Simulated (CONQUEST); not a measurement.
# Density-of-states run of LaAs

- system: LaAs (4 atoms in the cell)
- method: Kohn-Sham DFT of a periodic cell, LDA, PseudoDojo NC PBEsol, no spin polarisation (CONQUEST 1.3)

The structure derives from an entry of the Crystallography Open Database.

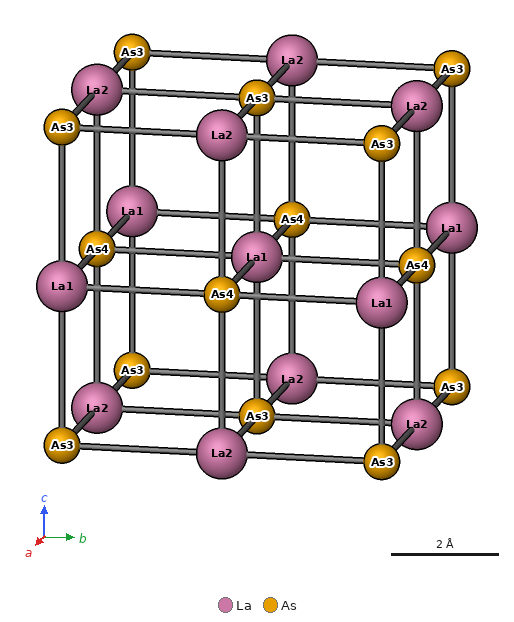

Figure 1. The input geometry (ball-and-stick view of the cell 2 times as large as that of the calculation, set on its symmetry axes, seen slightly off an axis; atoms are numbered from 1 in the order of the input). Near neighbours in the crystal (not all of them lie inside the picture): La has 6 As at 3.08 Å; As has 6 La at 3.08 Å.

Input file
```
IO.Title LaAs
IO.Coordinates coords.dat
IO.FractionalAtomicCoords T
IO.Iprint 2
IO.Iprint_init 1
General.NumberOfSpecies 2
General.PseudopotentialType hamann
General.FunctionalType 3
General.DifferentFunctional T
AtomMove.TypeOfRun static
AtomMove.FullStress T
Grid.GridCutoff 50
DM.SolutionMethod diagon
Diag.MPMesh T
Diag.GammaCentred T
Diag.MPMeshX 3
Diag.MPMeshY 3
Diag.MPMeshZ 2
Diag.kT 0.00367493
minE.SCTolerance 1e-6
SC.MaxIters 100
IO.AtomChargeOutput T
IO.writeDOS T
IO.write_proj_DOS T
%block ChemicalSpeciesLabel
1 138.910 La
2 74.920 As
%endblock
```

Launched with:
```bash
Conquest, then PostProcessCQ with the Process lines added to Conquest_input
```

What the program printed
```
Simulation cell dimensions:     8.2192 a0 x     8.2192 a0 x    11.6237 a0

      Atomic coordinates (a0)
         Atom         X         Y         Z  Species
            1    0.0000    0.0000    5.8119        1
            2    4.1096    4.1096    0.0000        1
            3    0.0000    0.0000    0.0000        2
            4    4.1096    4.1096    5.8119        2

         Monkhorst-Pack mesh:   3 x   3 x   2 gamma-centred
        This calculation includes non-local pseudopotentials,
         with a maximum core radius of      7.86147460

    Job title: LaAs
    Job to be run: static calculation

    Ground state search:
      Support functions represented with PAO basis
      1:1 PAO to SF mapping
      Non-spin-polarised electrons
      Solving for the K matrix using diagonalisation
      Using Fermi-Dirac smearing

    Integration grid size:     32 x   32 x   40

    Integration grid spacing:  0.257 a0 x 0.257 a0 x 0.291 a0

    Number of species:  2
    --------------------------------------------------------
    |   #  mass (au)  Charge (e)  SF Rad (a0)  NSF  Label  |
    --------------------------------------------------------
    |   1    138.910      11.000        8.427   16  La     |
    |   2     74.920      15.000        7.265   13  As     |
    --------------------------------------------------------
          SCF tolerance:                 0.00000100
          SCF iterations:               100

    The functional used will be LSDA PW92

           radial cut-off to be used is taken to be max PAO cut-off radius for this species:    7.861475

           greatest ang. mom. for making density from PAOs:  2

           radial cut-off to be used is taken to be max PAO cut-off radius for this species:    6.879799

           greatest ang. mom. for making density from PAOs:  2
    Minimum blocs/proc is      640. Maximum blocs/proc is      640
    set_atom_dens: In set_atomic_density, electrons :      52.000000000000
 matrix_size & matrix_size_padH =           58          58

    Screened ion int: energy:    -212.816693453245 Ha

    new_SC_potl: Starting.  Tolerance:  0.10000E-05

    PulayMixSC: Starting Pulay mixing, A_up =  0.500 A_dn =  0.500
    PulayMixSC: Spin non-polarised calculation.
          Harris-Foulkes Energy            :      -282.005543333896412 Ha
          GroundState Energy (E-(1/2)TS)   :      -282.006398208951907 Ha
          Free Energy (E-TS)               :      -282.007253084007459 Ha
          DFT Total Energy                 :      -281.936172318315073 Ha
          Total number of electrons        :        51.999999999998693
    PulayMixSC: Pulay iteration     1 residual:              0.17209E-02
          Harris-Foulkes Energy            :      -281.984421504308614 Ha
          GroundState Energy (E-(1/2)TS)   :      -281.985935218701854 Ha
          Free Energy (E-TS)               :      -281.987448933095095 Ha
          DFT Total Energy                 :      -281.970348536629785 Ha
          Total number of electrons        :        52.000080645093909
    PulayMixSC: Pulay iteration     2 residual:              0.79883E-03
          Harris-Foulkes Energy            :      -281.980073032629662 Ha
          GroundState Energy (E-(1/2)TS)   :      -281.981311342278048 Ha
          Free Energy (E-TS)               :      -281.982549651926433 Ha
          DFT Total Energy                 :      -281.979906454071454 Ha
          Total number of electrons        :        52.000122682294702
    PulayMixSC: Pulay iteration     3 residual:              0.23973E-03
          Harris-Foulkes Energy            :      -281.979897006463489 Ha
          GroundState Energy (E-(1/2)TS)   :      -281.981159235902567 Ha
          Free Energy (E-TS)               :      -281.982421465341645 Ha
          DFT Total Energy                 :      -281.979893394957060 Ha
          Total number of electrons        :        52.000186202070012
    PulayMixSC: Pulay iteration     4 residual:              0.13077E-04
          Harris-Foulkes Energy            :      -281.979899800077419 Ha
          GroundState Energy (E-(1/2)TS)   :      -281.981159601086119 Ha
          Free Energy (E-TS)               :      -281.982419402094820 Ha
          DFT Total Energy                 :      -281.979899358503417 Ha
          Total number of electrons        :        52.000185537498858
    PulayMixSC: Pulay iteration     5 residual:              0.52613E-05
          Harris-Foulkes Energy            :      -281.979898480303291 Ha
          GroundState Energy (E-(1/2)TS)   :      -281.981158917718631 Ha
          Free Energy (E-TS)               :      -281.982419355133970 Ha
          DFT Total Energy                 :      -281.979898480004408 Ha
          Total number of electrons        :        52.000186904657653
    PulayMixSC: Pulay iteration     6 residual:              0.31242E-06
    PulayMixSC: Reached SCF tolerance of  0.31242E-06 after      6 iterations
      | Number of electrons      =        52.000187
      |* band energy as 2Tr[K.H] =       -49.583114024864500 Ha
      |  screened ion-ion energy =      -212.816693453244994 Ha
      |  Ha correction           =        -0.540182273054251 Ha
      |  XC correction           =       -19.039908801383199 Ha
      | GS Energy as E-(1/2)TS   =      -281.981158917718631 Ha
      | Free Energy as E-TS      =      -281.982419355133970 Ha
      |* Harris-Foulkes energy   =      -281.979898480303291 Ha
      |* DFT total energy        =      -281.979898480004408 Ha
      |  estimated accuracy      =        -0.000000000298883 Ha
    get_E_and_F: Change in energy during last step of electronic optimisation:  0.13198E-05

    BIBLIOGRAPHY: Please consider citing the following references in the conquest.bib file

    CONQUEST:         Bowler2002pt, Miyazaki2004, Nakata2020
    Basis:            Bowler2019
    DM:               Bowler:2006xr
    Pseudopotentials: Hamann2013, Bowler2019
    XC functional:    Perdew1992

    Warnings written to file Conquest_warnings; please check
```

File coords.dat
```
    8.2192009055     0.0000000000     0.0000000000
    0.0000000000     8.2192009055     0.0000000000
    0.0000000000     0.0000000000    11.6237053926
4
  0.0000000000   0.0000000000   0.5000000000 1 T T T
  0.5000000000   0.5000000000   0.0000000000 1 T T T
  0.0000000000   0.0000000000   0.0000000000 2 T T T
  0.5000000000   0.5000000000   0.5000000000 2 T T T
```

File PostProcessCQ.log
```
CONQUEST charge density conversion and STM image simulation

D. R. Bowler (UCL) and A. Nakata (NIMS)

  Creating projected density of states (pDOS); also generating DOS

  Calculating density of states (DOS)
    Reading k-points from eigenvalues file, not setting from input file
    Fermi level:     -0.20979 Ha   (=    -5.709 eV)
  Reading bands between   -0.100E+13Ha and    0.100E+13Ha
  Bands     1 to    58 were written out by CONQUEST
  DOS lower limit set by user:     -0.80980 Ha
  DOS upper limit set by user:      0.19020 Ha
  Sigma set by user:     0.003000 Ha
  Dividing DOS into   301 bins of width     0.003413 Ha
 iDOS_low is    12.000000004799967
  DOS between      -0.822 Ha and Ef integrates to       27.962 electrons
  DOS between      -0.822 Ha and       0.202 Ha integrates to       51.962 electrons

  Calculating projected density of states (DOS)
    Resolving in l
    Producing pDOS for all atoms in cell
  Opening block file: hilbert_make_blk.dat
  Original run on        1 processors
  Results of integrating pDOS between      -0.822 and       0.202 Ha (electrons per atom).
       Atom       Total        l=0        l=1        l=2
          1       8.104      0.334      5.941      1.829
          2       8.104      0.334      5.941      1.829
          3       5.877      1.801      4.075      0.001
          4       5.877      1.801      4.075      0.001
  Integrated pDOS:      27.962 electrons
```

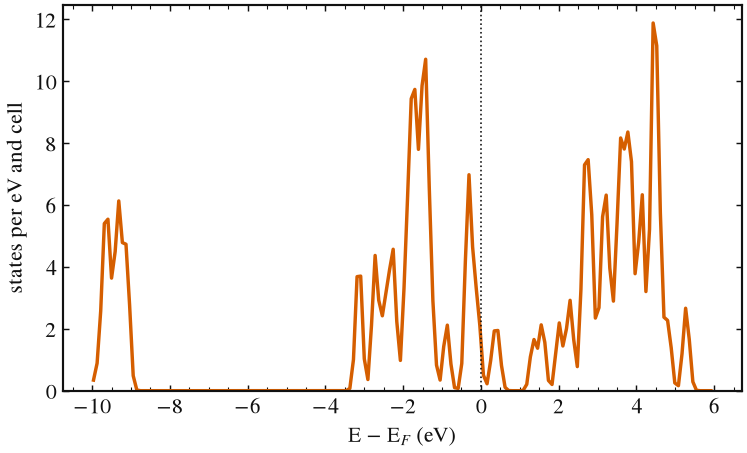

Figure 2. Density of states from the levels on the mesh of the run, whose fine structure reflects that mesh, with energies from the Fermi level of the run. At the top of the window the curve may fall because the computed bands end.

Summary

| quantity | value |
| --- | --- |
| outcome | converged |
| space group (tolerance 0.01 Å) | Fm-3m (225) |
| electrons treated | 52 |
| free energy | −7673.1325 eV |
| Fermi energy of the self-consistent step | −5.709 eV |
| gap on the k-point mesh | none (metallic) |
| hardware | 1 thread of Intel Xeon (Granite Rapids), 12 GiB of memory available, shared host |
| wall time | 6.9 s |
| peak memory | 0.25 GiB |

The settings depart from the standard set-up of this series, which can bear on the numbers. Further notes kept with the run: read_and_write: Functional in input file differs to pseudopotential but proceeding: 3 -116133. Points of doubt noted for this run: potential of other functional; small atomic basis.
